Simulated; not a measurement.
A series of calculations on InBi

### Relaxation

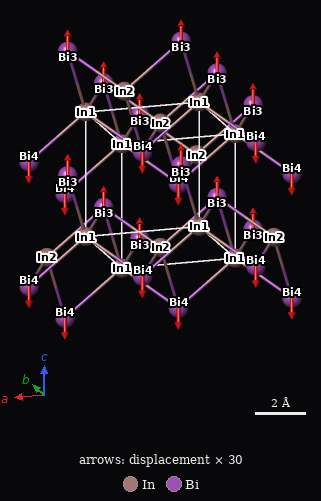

This is a relaxation of crystalline InBi (built on the InBi-type type). The starting structure is drawn; red arrows show the displacements (the part carried along by the change of the cell is left out), 30 times their true length.

The picture is a ball-and-stick view of the cell of the calculation, seen from a free direction.

Case: volume × 0.960.

Level of theory: DFT r2SCAN, scalar-relativistic, plane waves, PAW.

The input:
```yaml
crystal:
  lattice:
    - [4.8142728489, 0.0, 0.0]
    - [0.0, 4.8142728489, 0.0]
    - [0.0, 0.0, 5.2416643328]
  atoms:
    - { symbol: In, position: [0.0, 0.0, 0.0] }
    - { symbol: In, position: [0.5, 0.5, 0.0] }
    - { symbol: Bi, position: [0.0, 0.5, 0.3601733823] }
    - { symbol: Bi, position: [0.5, 0.0, 0.6398266177] }
basis:
  ecutwfc: 500
  ecutrho_ratio: 4
kpoints:
  mp_grid: { grid: [8, 8, 8] }
hamiltonian:
  xc: r2scan
scf:
  occupations: { method: gaussian, width: 0.05 }
output:
  forces: true
  stress: true
  eigenvalues: true
relax:
  f_tol: 0.01
  max_steps: 40
  cell: { stress_tol: 0.1, fix: [volume] }
```

Launched with:
```bash
dft run input.yaml --threads 4 --pin off --max-ram 7168MiB --backend cpu --events-out ev --progress --plain --runs-dir out
```

What did the optimiser do to the structure, and how much energy did it gain?

After 3 accepted moves (4 points after the start) the energy has fallen by 3.3 meV per cell of the calculation. Largest force component: 0.097 eV/Å at the start, 0.00082 eV/Å at the end. The pressure goes from 1.59 to 1.20 GPa. At 1 point the geometry stayed and the basis and grid were re-selected for the new cell (energy shift of less than 0.05 meV per cell of the calculation at most each time). The largest moves relative to the cell, 0.031 Å, are those of Bi3 and Bi4. Bi3 goes along +c. In stays in place. The drawn cell changes at constant volume: a = b 4.814 → 4.839 Å (+0.5 %), c 5.242 → 5.187 Å (−1.0 %). Some distances before and after: In1–Bi3 3.059 → 3.076 Å. The space group stays P4/nmm (No. 129).

### Relaxation

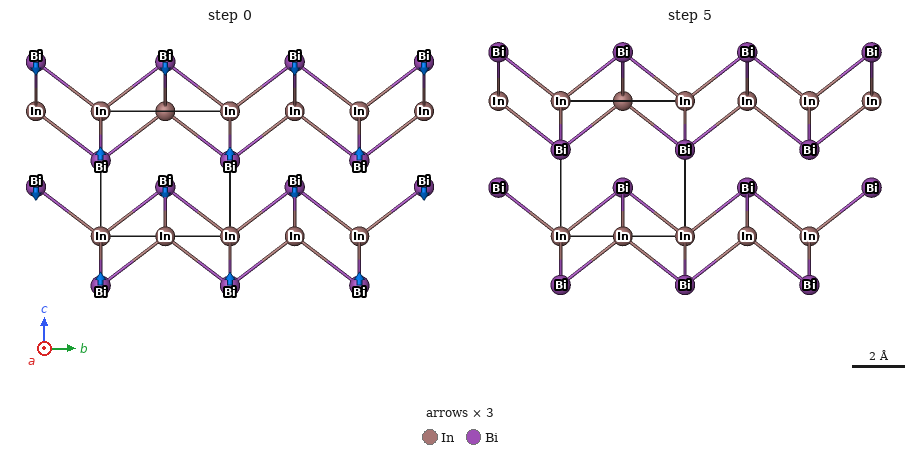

The structure of a crystal of InBi (built on the InBi-type type) before (left) and after (right) a relaxation, at one scale. The blue arrows give the displacements (the part carried along by the change of the cell is left out), 3 times their true length.

Style: ball-and-stick. Shown: the cell of the calculation, repeated 1 × 2 × 1 with one cell outlined, along the a axis.

The calculation used DFT r2SCAN, scalar-relativistic, plane waves, PAW. Settings: plane-wave cutoff 500 eV; k-point mesh 8 × 8 × 8; occupations gaussian; smearing width 0.05 eV; no spin polarisation; cell relaxed at fixed volume; force threshold 0.02 eV/Å; at most 40 steps.

### Describe what moved and what it gained.

The largest moves relative to the cell, 0.18 Å, are those of Bi atoms. In stays in place. The drawn cell changes at constant volume: a = b 5.051 → 4.856 Å (−3.8 %), c 4.885 → 5.283 Å (+8.2 %). Among the contacts that change: Bi–In 3.177 → 3.084 Å. The space group stays P4/nmm (No. 129). Over 4 accepted moves (5 points after the start) the energy falls by 94.6 meV per cell of the calculation. The largest force component goes from 0.33 to 0.0085 eV/Å. The pressure goes from −1.23 to 0.34 GPa. The SCF was repeated once at an unchanged geometry on a basis and grid sized afresh for the cell, which shifted the energy by 0.9 meV per cell of the calculation at most.

### A change

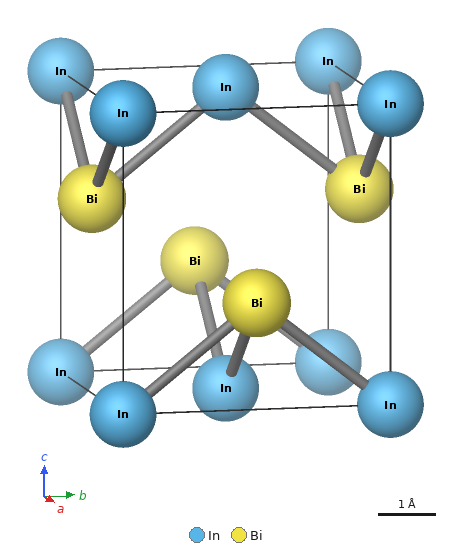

Reference structure: a crystal of InBi (built on the InBi-type type). Style: ball-and-stick. Shown: the cell of the calculation, slightly off an axis.

Computed with DFT r2SCAN, scalar-relativistic, plane waves, PAW. Set-up: plane-wave cutoff 500 eV; k-point mesh 8 × 8 × 8; occupations gaussian; smearing width 0.05 eV; no spin polarisation.

Change: The cell is strained by +0.2 % along [1 1 −1], −1.0 % roughly along [−1 3 2], −1.2 % along [3 −1 2] (volume −2.0 %) and atoms are displaced by up to 0.08 Å (root mean square over those that move 0.06 Å) relative to the cell: Bi4 0.08 Å roughly along [1 0 3], In2 0.07 Å roughly along [0 −1 −1]. No relaxation follows.

Input
```yaml
crystal:
  lattice:
    - [4.8144770108, 0.0194336658, -0.0250185694]
    - [0.0194336658, 4.814766758, -0.0192489674]
    - [-0.027774468, -0.0213693205, 5.3508140377]
  atoms:
    - { symbol: In, position: [-0.008751526, 0.0061871523, -0.0042904083] }
    - { symbol: In, position: [0.4990124701, 0.4895751298, -0.0084256593] }
    - { symbol: Bi, position: [0.0069253882, 0.5026847013, 0.3509689051] }
    - { symbol: Bi, position: [0.5028136677, 0.0015530165, 0.6617471626] }
basis:
  ecutwfc: 500
  ecutrho_ratio: 4
kpoints:
  mp_grid: { grid: [8, 8, 8] }
hamiltonian:
  xc: r2scan
scf:
  occupations: { method: gaussian, width: 0.05 }
output:
  forces: true
  stress: true
  eigenvalues: true
```

Run as
```bash
dft run input.yaml --threads 4 --pin off --max-ram 7168MiB --backend cpu --events-out ev --progress --plain --runs-dir out
```

Question: What does the calculation give for the changed structure?

Answer: Energy change: +20.9 meV per atom. The pressure goes from 0.0 to 1.9 GPa. The principal stresses (compression positive) are 3.1 GPa along [1 2 3], 1.8 GPa roughly along [3 −2 0], 0.6 GPa along [1 1 −1]. The largest force is 0.9 eV/Å, on Bi4, along [−1 −1 −3]. The forces mostly point back along the displacements (cosine −0.91). Some distances before and after: Bi–In 3.083 → 2.927 to 3.096 Å. The space group (tolerance 0.01 Å) goes from P4/nmm (No. 129) to P1 (No. 1).

Drawn alike, the variant:

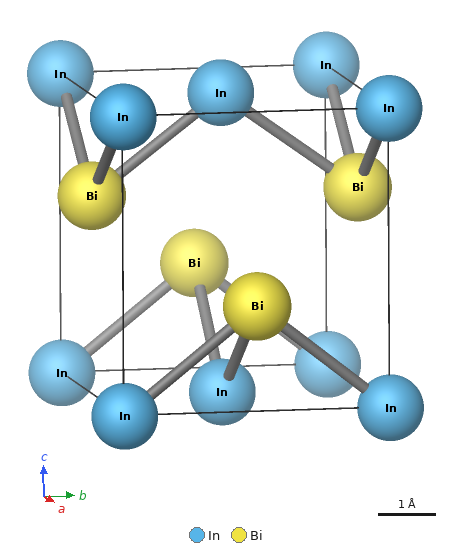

Wall-clock times with 4 atoms in the input: r2SCAN fixed-volume relaxation (3 runs), 15 to 21 s each; r2SCAN single point, 15 s. They ran on 4 threads of AMD EPYC 9R45 (Zen 5). This isn't a like-for-like benchmark. The hosts were shared, so the times are rough. The program was a development build.
